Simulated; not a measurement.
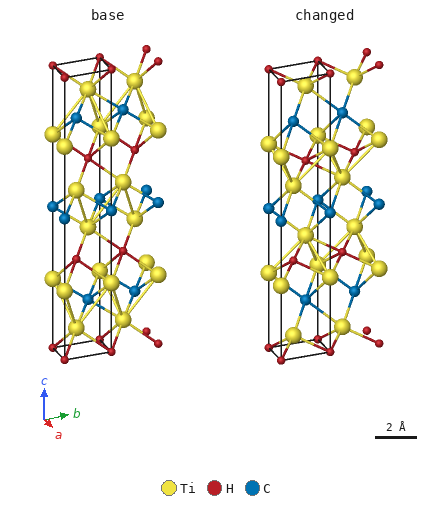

Left: a symmetric starting cell of Ti$_{2}$HC. Right: the same structure after one change, at the same scale. Style: ball-and-stick. Shown: the conventional cell (3 times the calculation's cell), repeated 1 × 2 × 1 with one cell outlined, slightly off an axis. Lengths and directions refer to the drawn axes.

Level of theory: DFT PBEsol, scalar-relativistic, plane waves, PAW. Settings: plane-wave cutoff 420 eV; k-point mesh 15 × 15 × 15; occupations gaussian; smearing width 0.1 eV; no spin polarisation.

Question: What distinguishes the right structure from the left one?

Answer: The cell is strained by −1.3 % along c and +4.7 % across it (volume +8.1 %) and the Ti atoms are displaced by 0.35 Å relative to the cell. No relaxation follows. The starting cell wasn't computed here and needn't be at equilibrium, so the pressure needn't be due to the change alone.

Question: How do the computed properties respond?

Answer: The pressure is −18.8 GPa (not all of it need come from the change, since the unchanged cell can be under pressure at this level too). The principal stresses (compression positive) are −23.3 GPa along c and −16.5 GPa across it. The largest forces, 5.9 eV/Å, act on 2 Ti atoms of the calculation's cell. The forces point straight back along the displacements (cosine −1.00). Some distances before and after: Ti–Ti 2.853 → 3.444 Å, Ti–Ti 3.132 → 2.624 Å, C–Ti 2.105 → 2.365 Å, H–Ti 2.202 → 2.085 Å. The space group stays R-3m (No. 166).

Time and hardware: the PBEsol single point behind this (4 atoms in its input) took 36 s on one thread (processor not recorded). Launch command: `dft run input.yaml --threads 1 --pin off --max-ram 1331MiB --backend cpu --events-out ev --progress --plain --runs-dir out`. The program was a development build.
